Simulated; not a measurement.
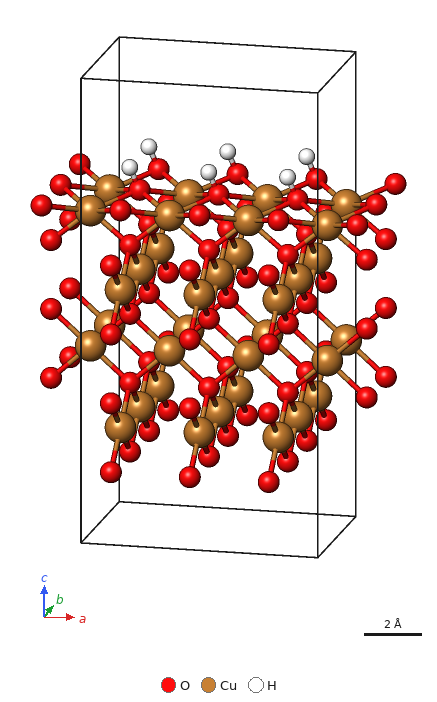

Figure 1. The starting structure (ball-and-stick view of the 3 × 2 repeat of the cell, with the vacuum cut short, seen slightly off an axis; bonded neighbours outside the cell are drawn too). An atom can appear more than once, as a periodic image.

## Geometry relaxation of Cu$_{4}$HO$_{5}$ (part 1 of 3)

- system: Cu$_{4}$HO$_{5}$ (slab, 10 atoms in the cell)
- method: DFT PBEsol, scalar-relativistic, plane waves, PAW, no spin polarisation

The structure derives from an entry of the Crystallography Open Database. The input holds or restrains some coordinates. It belongs to a series of runs on one base structure; here: OH put at a hollow Cu-Cu site.

**The input**
```yaml
crystal:
  lattice:
    - [2.8941129938, 0.0, 0.0]
    - [0.0116739599, 2.8940894491, 0.0]
    - [0.0, 0.0, 28.7910424567]
  atoms:
    - { symbol: O, position: [0.5000182939, 0.5000980343, 0.2952307133] }
    - { symbol: Cu, position: [0.5001163282, 0.0001163282, 0.3394460648] }
    - { symbol: O, position: [0.5002143625, 0.5001346221, 0.3836614165] }
    - { symbol: Cu, position: [0.0002326564, 0.5002326564, 0.4278767681] }
    - { symbol: O, position: [0.5002393362, 0.5003257166, 0.4720523456] }
    - { symbol: Cu, position: [0.5002992441, 0.0003277119, 0.5162961178] }
    - { symbol: O, position: [0.5003598438, 0.5003324091, 0.56048068] }
    - { symbol: Cu, position: [0.000358202, 0.5003653065, 0.6014362935] }
    - { symbol: O, position: [0.500358202, 1.0003653065, 0.6181081455] }
    - { symbol: H, position: [0.3983993477, 0.9074652233, 0.6486732076] }
basis:
  ecutwfc: 420
kpoints:
  mp_grid: { grid: [10, 10, 1] }
hamiltonian:
  xc: pbesol
scf:
  occupations: { method: gaussian, width: 0.1 }
output:
  forces: true
  eigenvalues: true
relax:
  adjacent_minimum: "off"
  f_tol: 0.03
  max_steps: 70
  constraints: [{ sites: [0, 1, 2, 3] }]
efield:
  axis: 3
  dipole_correction: true
  ramp_width: 0.04
```

Machine: 4 threads of Intel Xeon @ 2.50GHz (Skylake/Cascade Lake), 192 GiB of memory available, shared host.

Launch command:
```bash
dft run input.yaml --threads 4 --pin off --max-ram 10240MiB --backend cpu --events-out ev --progress --plain --runs-dir out
```

**Output**
```
Engine: dft, x86_64-unknown-linux-gnu
Pseudopotentials: kind: paw
Pseudopotential: O, paw, valence charge 6, recommended cutoff 420 eV (normal), O.paw
Pseudopotential: Cu, paw, valence charge 19, recommended cutoff 420 eV (normal), Cu.paw
Pseudopotential: H, paw, valence charge 1, recommended cutoff 420 eV (normal), H.paw
Functional definition: PBEsol
  exchange = pbesol_x
  correlation = pbesol_c
Crystal: 10 atoms, lattice volume = 241.149 Å³
Basis set: ecut = 420 eV, 4689 PW (Γ), exchange–correlation on 40×40×400 points (8 copies of the dense FFT grid, shifted against one another)
Bands: 65, of which v1, the nominal top of the filled ones, is band 54 counted from 1 (53 counted from 0)
Symmetry: 1 space group operations
Space group: P1 (ITA 1), of the structure as read, at distance tolerance 6.2e-5 Å
k-points: 52 of 100 (time reversal used)
Non-local potential: O, projectors of the file, l = 0: 2, l = 1: 2, l = 2: 1
Non-local potential: Cu, projectors of the file, l = 0: 3, l = 1: 2, l = 2: 3, l = 3: 1
Non-local potential: H, projectors of the file, l = 0: 2, l = 1: 1
PAW form: soft (Blöchl's): semilocal exchange-correlation on the pseudo side does not see the compensation charge
PAW frozen core: O, regenerated for the run's functional, and the local potential with it (the file was generated under x = pbe(κ = 0.804, μ = 0.2195149727645171), c = pbe(β = 0.06672455060314922))
PAW frozen core: Cu, regenerated for the run's functional, and the local potential with it (the file was generated under x = pbe(κ = 0.804, μ = 0.2195149727645171), c = pbe(β = 0.06672455060314922))
PAW one-centre angular grid: O, 110 points (default); XC on 64 Gauss nodes
PAW one-centre angular grid: Cu, 590 points (default); XC on 64 Gauss nodes
PAW one-centre angular grid: H, 110 points (default); XC on 64 Gauss nodes
Initial density: superposition of atomic densities (neutral atoms: chi_scale 0, normalization atom), corrected by the library's trained network
Initial wavefunctions: pseudopotential atomic-orbital guess
Functional: x = pbesol(κ = 0.804, μ = 0.12345679012345678), c = pbesol(β = 0.046)
SCF iter   1: F=—  HF=-29165.651316 eV  |F-HF|=—  |Δ(HF+E_count)|=         —  Δρ=1.48e-2  dr2=5.56e-1  ethr=1.77e-3  p=0.238 e·Å  D=1.79e-1 V/Å  ΔV_dip=-5.15 eV  dr2_dipole=2.55e-2  V_vac-E_F(+/−)=3.26/8.41 eV  ⟨swp⟩=7.5  Hψ=14828  notcnv=0  defer=126
efield: sawtooth ramp at fractional position 0.9520 (placed from the atoms, in the widest stretch of the axis that holds none; the zero of the levels goes with the place), width 0.0400; the density the first Hamiltonian is built on has a dipole p = 0.238 e·Å; the dipole correction subtracts the counter field D = 1.79e-1 V/Å, which shifts the + side's vacuum level by -5.15 eV against the − side's; the planar-averaged density in the ramp window peaks in size at 6.4e-6 e/Å³
preconditioner: auto → LDOS  [metal: Δε(μ)=0.026 eV  Ē_g=10.449 eV  σ=0.100 eV  W_gap=0.15  n_scr=56 (ndim 8)  ℏωp=20.7 eV  f_vac=0.593  D(μ)=6.17/eV (n_scr^D=18)  β→1.0]
SCF iter   2: F=—  HF=-29165.671677 eV  |F-HF|=—  |Δ(HF+E_count)|=   2.04e-2  Δρ=1.67e-2  dr2=3.61e-1  ethr=5.20e-4  p=0.259 e·Å  D=1.94e-1 V/Å  ΔV_dip=-5.59 eV  dr2_dipole=1.23e-2  V_vac-E_F(+/−)=2.87/8.46 eV  ⟨swp⟩=2.8  Hψ=6902  notcnv=0  defer=153
SCF iter   3: F=—  HF=-29165.570503 eV  |F-HF|=—  |Δ(HF+E_count)|=   1.01e-1  Δρ=3.52e-3  dr2=1.09e-1  ethr=3.37e-4  p=0.260 e·Å  D=1.95e-1 V/Å  ΔV_dip=-5.62 eV  dr2_dipole=3.77e-2  V_vac-E_F(+/−)=2.79/8.41 eV  ⟨swp⟩=2.0  Hψ=5317  notcnv=0  defer=153
SCF iter   4: F=—  HF=-29165.570460 eV  |F-HF|=—  |Δ(HF+E_count)|=   4.34e-5  Δρ=2.07e-3  dr2=1.51e-2  ethr=1.02e-4  p=0.264 e·Å  D=1.98e-1 V/Å  ΔV_dip=-5.70 eV  dr2_dipole=1.42e-3  V_vac-E_F(+/−)=2.72/8.43 eV  ⟨swp⟩=1.7  Hψ=3743  notcnv=0  defer=157
SCF iter   5: F=—  HF=-29165.570151 eV  |F-HF|=—  |Δ(HF+E_count)|=   3.09e-4  Δρ=1.52e-3  dr2=7.74e-3  ethr=1.41e-5  p=0.266 e·Å  D=2.00e-1 V/Å  ΔV_dip=-5.75 eV  dr2_dipole=1.84e-3  V_vac-E_F(+/−)=2.69/8.44 eV  ⟨swp⟩=2.0  Hψ=5094  notcnv=0  defer=157
SCF iter   6: F=—  HF=-29165.570142 eV  |F-HF|=—  |Δ(HF+E_count)|=   8.71e-6  Δρ=1.25e-3  dr2=5.87e-3  ethr=7.23e-6  p=0.266 e·Å  D=2.00e-1 V/Å  ΔV_dip=-5.75 eV  dr2_dipole=1.33e-3  V_vac-E_F(+/−)=2.69/8.44 eV  ⟨swp⟩=1.7  Hψ=3487  notcnv=0  defer=161
SCF iter   7: F=—  HF=-29165.569884 eV  |F-HF|=—  |Δ(HF+E_count)|=   2.58e-4  Δρ=4.31e-4  dr2=4.37e-4  ethr=5.49e-6  p=0.266 e·Å  D=2.00e-1 V/Å  ΔV_dip=-5.75 eV  dr2_dipole=7.09e-5  V_vac-E_F(+/−)=2.69/8.43 eV  ⟨swp⟩=1.7  Hψ=3522  notcnv=0  defer=161
SCF iter   8: F=—  HF=-29165.569994 eV  |F-HF|=—  |Δ(HF+E_count)|=   1.10e-4  Δρ=3.14e-4  dr2=2.97e-4  ethr=4.09e-7  p=0.266 e·Å  D=2.00e-1 V/Å  ΔV_dip=-5.75 eV  dr2_dipole=3.61e-7  V_vac-E_F(+/−)=2.68/8.43 eV  ⟨swp⟩=2.0  Hψ=5129  notcnv=0  defer=161
SCF iter   9: F=—  HF=-29165.570006 eV  |F-HF|=—  |Δ(HF+E_count)|=   1.24e-5  Δρ=1.87e-4  dr2=1.11e-4  ethr=2.78e-7  p=0.266 e·Å  D=2.00e-1 V/Å  ΔV_dip=-5.75 eV  dr2_dipole=1.69e-5  V_vac-E_F(+/−)=2.68/8.43 eV  ⟨swp⟩=1.3  Hψ=3497  notcnv=0  defer=161
SCF iter  10: F=-29165.569998 eV  HF=-29165.570003 eV  |F-HF|=4.78e-6  |Δ(HF+E_count)|=   3.25e-6  Δρ=6.09e-5  dr2=1.54e-5  ethr=2.10e-8  p=0.266 e·Å  D=2.00e-1 V/Å  ΔV_dip=-5.75 eV  dr2_dipole=4.06e-6  V_vac-E_F(+/−)=2.68/8.43 eV  ⟨swp⟩=14.1  Hψ=15228  notcnv=0
SCF 1 converged in 10 iterations: F = -29165.569998 eV  dr2 = 1.54e-5
  greatest PAW one-centre occupation: 1.000 electrons in one spin orbital (limit 2), on the Cu atom at site 7 (counted from 0), in its partial waves of l = 0
relax step   1: F+E_penalty+E_count = -29165.56999821 eV  Δ(F+E_penalty+E_count) = +0.000e0 eV  max|allowed force component| = 3.949e0 eV/Å  Δτ_max = 0.0000 Å  (10 SCF iters, dr2 threshold 2.25e-5 eV, accepted)
Initial density: handed on by an earlier stage of this run
Initial wavefunctions: those handed on with the density
iter 1 solved again at ethr=2.04e-3 eV; its pass at ethr=3.10e-3 eV (dr2=2.18e0 eV) is discarded
SCF iter   1: F=—  HF=-29166.405381 eV  |F-HF|=—  |Δ(HF+E_count)|=         —  Δρ=2.03e-2  dr2=2.19e0  ethr=2.04e-3  p=0.266 e·Å  D=2.00e-1 V/Å  ΔV_dip=-5.75 eV  dr2_dipole=7.87e-1  V_vac-E_F(+/−)=2.72/8.47 eV  ⟨swp⟩=1.0  Hψ=11851  notcnv=0  defer=141
efield: sawtooth ramp at fractional position 0.9520 (handed on by an earlier solve), width 0.0400; the density the first Hamiltonian is built on has a dipole p = 0.266 e·Å; the dipole correction subtracts the counter field D = 2.00e-1 V/Å, which shifts the + side's vacuum level by -5.75 eV against the − side's; the planar-averaged density in the ramp window peaks in size at 4.5e-6 e/Å³
preconditioner: auto → LDOS  [metal: Δε(μ)=0.019 eV  Ē_g=10.311 eV  σ=0.100 eV  W_gap=0.11  n_scr=56 (ndim 8)  ℏωp=20.7 eV  f_vac=0.586  D(μ)=6.04/eV (n_scr^D=18)  β→1.0]
SCF iter   2: F=—  HF=-29166.356616 eV  |F-HF|=—  |Δ(HF+E_count)|=   4.88e-2  Δρ=7.12e-3  dr2=1.64e-1  ethr=2.04e-3  p=0.233 e·Å  D=1.75e-1 V/Å  ΔV_dip=-5.04 eV  dr2_dipole=2.86e-3  V_vac-E_F(+/−)=3.40/8.43 eV  ⟨swp⟩=2.7  Hψ=5381  notcnv=0  defer=141
SCF iter   3: F=—  HF=-29166.337627 eV  |F-HF|=—  |Δ(HF+E_count)|=   1.90e-2  Δρ=4.36e-3  dr2=7.91e-2  ethr=1.53e-4  p=0.286 e·Å  D=2.14e-1 V/Å  ΔV_dip=-6.17 eV  dr2_dipole=5.02e-3  V_vac-E_F(+/−)=2.26/8.43 eV  ⟨swp⟩=2.7  Hψ=6748  notcnv=0  defer=157
SCF iter   4: F=—  HF=-29166.321057 eV  |F-HF|=—  |Δ(HF+E_count)|=   1.66e-2  Δρ=8.98e-4  dr2=3.45e-3  ethr=7.39e-5  p=0.267 e·Å  D=2.01e-1 V/Å  ΔV_dip=-5.78 eV  dr2_dipole=2.33e-4  V_vac-E_F(+/−)=2.65/8.43 eV  ⟨swp⟩=2.0  Hψ=5621  notcnv=0  defer=157
SCF iter   5: F=—  HF=-29166.320930 eV  |F-HF|=—  |Δ(HF+E_count)|=   1.27e-4  Δρ=1.26e-3  dr2=1.02e-2  ethr=3.23e-6  p=0.265 e·Å  D=1.99e-1 V/Å  ΔV_dip=-5.72 eV  dr2_dipole=2.85e-3  V_vac-E_F(+/−)=2.70/8.43 eV  ⟨swp⟩=2.1  Hψ=5051  notcnv=0  defer=157
SCF iter   6: F=—  HF=-29166.320996 eV  |F-HF|=—  |Δ(HF+E_count)|=   6.63e-5  Δρ=7.52e-4  dr2=2.97e-3  ethr=3.23e-6  p=0.265 e·Å  D=1.98e-1 V/Å  ΔV_dip=-5.71 eV  dr2_dipole=7.40e-4  V_vac-E_F(+/−)=2.71/8.43 eV  ⟨swp⟩=1.0  Hψ=3225  notcnv=0  defer=157
SCF iter   7: F=—  HF=-29166.321016 eV  |F-HF|=—  |Δ(HF+E_count)|=   2.00e-5  Δρ=1.15e-4  dr2=3.70e-5  ethr=9.35e-8  p=0.264 e·Å  D=1.98e-1 V/Å  ΔV_dip=-5.71 eV  dr2_dipole=9.41e-7  V_vac-E_F(+/−)=2.72/8.43 eV  ⟨swp⟩=15.2  Hψ=17609  notcnv=0
SCF iter   8: F=-29166.321023 eV  HF=-29166.321035 eV  |F-HF|=1.19e-5  |Δ(HF+E_count)|=   1.90e-5  Δρ=6.74e-5  dr2=2.35e-5  ethr=3.46e-8  p=0.264 e·Å  D=1.98e-1 V/Å  ΔV_dip=-5.71 eV  dr2_dipole=6.33e-6  V_vac-E_F(+/−)=2.72/8.43 eV  ⟨swp⟩=9.1  Hψ=12894  notcnv=0
SCF 2 converged in 8 iterations: F = -29166.321023 eV  dr2 = 2.35e-5
relax step   2: F+E_penalty+E_count = -29166.32102321 eV  Δ(F+E_penalty+E_count) = -7.510e-1 eV  max|allowed force component| = 1.718e0 eV/Å  Δτ_max = 0.1947 Å  (8 SCF iters, dr2 threshold 1.00e-4 eV, accepted)
[... from here on the SCF iterations and repeated set-up lines of each step are left out, up to the last step ...]
SCF 3 converged in 9 iterations: F = -29166.620135 eV  dr2 = 2.84e-5
relax step   3: F+E_penalty+E_count = -29166.62013530 eV  Δ(F+E_penalty+E_count) = -2.991e-1 eV  max|allowed force component| = 5.031e-1 eV/Å  Δτ_max = 0.1948 Å  (9 SCF iters, dr2 threshold 1.00e-4 eV, accepted)
SCF 4 converged in 8 iterations: F = -29166.692355 eV  dr2 = 1.82e-5
relax step   4: F+E_penalty+E_count = -29166.69235520 eV  Δ(F+E_penalty+E_count) = -7.222e-2 eV  max|allowed force component| = 2.208e-1 eV/Å  Δτ_max = 0.1940 Å  (8 SCF iters, dr2 threshold 2.17e-5 eV, accepted)
SCF 5 converged in 10 iterations: F = -29166.718610 eV  dr2 = 2.75e-7
relax step   5: F+E_penalty+E_count = -29166.71860973 eV  Δ(F+E_penalty+E_count) = -2.625e-2 eV  max|allowed force component| = 3.227e-1 eV/Å  Δτ_max = 0.0762 Å  (10 SCF iters, dr2 threshold 4.18e-6 eV, accepted)
SCF 6 converged in 7 iterations: F = -29166.736388 eV  dr2 = 2.98e-6
relax step   6: F+E_penalty+E_count = -29166.73638836 eV  Δ(F+E_penalty+E_count) = -1.778e-2 eV  max|allowed force component| = 3.898e-1 eV/Å  Δτ_max = 0.0634 Å  (7 SCF iters, dr2 threshold 2.01e-5 eV, accepted)
SCF 7 converged in 9 iterations: F = -29166.814858 eV  dr2 = 1.44e-5
relax step   7: F+E_penalty+E_count = -29166.81485811 eV  Δ(F+E_penalty+E_count) = -7.847e-2 eV  max|allowed force component| = 8.447e-1 eV/Å  Δτ_max = 0.2000 Å  (9 SCF iters, dr2 threshold 1.00e-4 eV, accepted)
SCF 8 converged in 9 iterations: F = -29166.959968 eV  dr2 = 6.18e-6
relax step   8: F+E_penalty+E_count = -29166.95996778 eV  Δ(F+E_penalty+E_count) = -1.451e-1 eV  max|allowed force component| = 7.028e-1 eV/Å  Δτ_max = 0.2000 Å  (9 SCF iters, dr2 threshold 1.00e-4 eV, accepted)
SCF 9 converged in 9 iterations: F = -29167.028106 eV  dr2 = 5.35e-6
relax step   9: F+E_penalty+E_count = -29167.02810612 eV  Δ(F+E_penalty+E_count) = -6.814e-2 eV  max|allowed force component| = 3.507e-1 eV/Å  Δτ_max = 0.1987 Å  (9 SCF iters, dr2 threshold 1.00e-4 eV, accepted)
SCF 10 converged in 7 iterations: F = -29167.066409 eV  dr2 = 1.26e-5
relax step  10: F+E_penalty+E_count = -29167.06640928 eV  Δ(F+E_penalty+E_count) = -3.830e-2 eV  max|allowed force component| = 4.381e-1 eV/Å  Δτ_max = 0.2000 Å  (7 SCF iters, dr2 threshold 3.06e-5 eV, accepted)
SCF 11 converged in 6 iterations: F = -29167.114412 eV  dr2 = 3.02e-5
relax step  11: F+E_penalty+E_count = -29167.11441242 eV  Δ(F+E_penalty+E_count) = -4.800e-2 eV  max|allowed force component| = 1.040e0 eV/Å  Δτ_max = 0.1958 Å  (6 SCF iters, dr2 threshold 4.78e-5 eV, accepted)
SCF 12 converged in 8 iterations: F = -29167.170511 eV  dr2 = 7.41e-6
relax step  12: F+E_penalty+E_count = -29167.17051067 eV  Δ(F+E_penalty+E_count) = -5.610e-2 eV  max|allowed force component| = 7.827e-1 eV/Å  Δτ_max = 0.2000 Å  (8 SCF iters, dr2 threshold 1.00e-4 eV, accepted)
SCF 13 converged in 8 iterations: F = -29167.220784 eV  dr2 = 6.09e-6
relax step  13: F+E_penalty+E_count = -29167.22078428 eV  Δ(F+E_penalty+E_count) = -5.027e-2 eV  max|allowed force component| = 6.588e-1 eV/Å  Δτ_max = 0.1973 Å  (8 SCF iters, dr2 threshold 1.00e-4 eV, accepted)
SCF 14 converged in 8 iterations: F = -29167.255742 eV  dr2 = 3.06e-6
relax step  14: F+E_penalty+E_count = -29167.25574215 eV  Δ(F+E_penalty+E_count) = -3.496e-2 eV  max|allowed force component| = 3.103e-1 eV/Å  Δτ_max = 0.2000 Å  (8 SCF iters, dr2 threshold 1.00e-4 eV, accepted)
SCF 15 converged in 8 iterations: F = -29167.277532 eV  dr2 = 5.21e-6
relax step  15: F+E_penalty+E_count = -29167.27753204 eV  Δ(F+E_penalty+E_count) = -2.179e-2 eV  max|allowed force component| = 1.218e-1 eV/Å  Δτ_max = 0.1952 Å  (8 SCF iters, dr2 threshold 2.13e-5 eV, accepted)
SCF 16 converged in 12 iterations: F = -29167.292408 eV  dr2 = 1.24e-8
relax step  16: F+E_penalty+E_count = -29167.29240802 eV  Δ(F+E_penalty+E_count) = -1.488e-2 eV  max|allowed force component| = 1.182e-1 eV/Å  Δτ_max = 0.1950 Å  (12 SCF iters, dr2 threshold 2.29e-6 eV, accepted)
SCF 17 converged in 13 iterations: F = -29167.304574 eV  dr2 = 3.59e-8
relax step  17: F+E_penalty+E_count = -29167.30457408 eV  Δ(F+E_penalty+E_count) = -1.217e-2 eV  max|allowed force component| = 1.006e-1 eV/Å  Δτ_max = 0.1940 Å  (13 SCF iters, dr2 threshold 2.16e-6 eV, accepted)
SCF 18 converged in 13 iterations: F = -29167.313950 eV  dr2 = 2.00e-8
relax step  18: F+E_penalty+E_count = -29167.31394957 eV  Δ(F+E_penalty+E_count) = -9.375e-3 eV  max|allowed force component| = 1.008e-1 eV/Å  Δτ_max = 0.1952 Å  (13 SCF iters, dr2 threshold 7.32e-6 eV, accepted)
SCF 19 converged in 13 iterations: F = -29167.317906 eV  dr2 = 1.41e-8
relax step  19: F+E_penalty+E_count = -29167.31790641 eV  Δ(F+E_penalty+E_count) = -3.957e-3 eV  max|allowed force component| = 9.185e-2 eV/Å  Δτ_max = 0.1911 Å  (13 SCF iters, dr2 threshold 7.36e-6 eV, accepted)
SCF 20 converged in 11 iterations: F = -29167.319242 eV  dr2 = 1.02e-8
relax step  20: F+E_penalty+E_count = -29167.31924245 eV  Δ(F+E_penalty+E_count) = -1.336e-3 eV  max|allowed force component| = 2.895e-2 eV/Å  Δτ_max = 0.1114 Å  (11 SCF iters, dr2 threshold 7.00e-6 eV, accepted)
iter 1 solved again at ethr=2.68e-11 eV; its pass at ethr=3.10e-3 eV (dr2=2.87e-8 eV) is discarded
```

The PBEsol relaxation behind this (10 atoms in its input) took 11 min (wall time) on 4 threads of Intel Xeon Platinum 8259CL (Skylake/Cascade Lake). The machine was shared, so the time is rough. The program was a development build.
